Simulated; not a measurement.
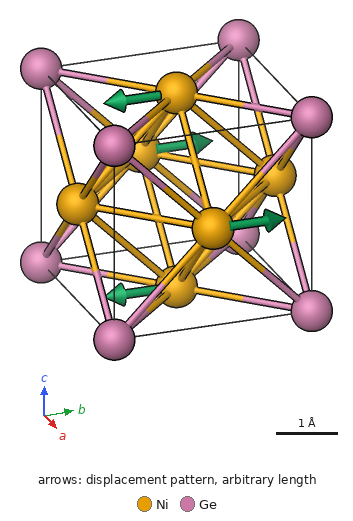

One vibrational mode of crystalline Ni3Ge at the zone centre. Displacements are drawn as green arrows; their common scale and sign are arbitrary. Style: ball-and-stick. Shown: the cell of the calculation, from a free direction.

Computed with DFT LDA, scalar-relativistic, plane waves, PAW. Settings: plane-wave cutoff 420 eV; k-point mesh 12 × 12 × 12; occupations fermi dirac; smearing width 0.15 eV; no spin polarisation.

The frequencies depend somewhat on the k-mesh and the smearing.

Q: Describe the mode and give its frequency.

A: This is the T₂u mode (triply degenerate; one member of the set is drawn) at 199 cm⁻¹, optical level 2 of 3, counted from below, silent by symmetry (neither infrared- nor Raman-active). The Ge atoms stay at rest; atoms of one kind move against one another, with no net shift of their sublattice.

Limits of the set-up: an element that often carries a moment was run without spin polarisation.

Cost: the LDA phonon run behind this took 17 min of wall time on 4 threads of virtual AMD Turin (Zen 5), with a peak memory of 7.1 GiB. The host was shared, so the time is rough. The program was a development build.
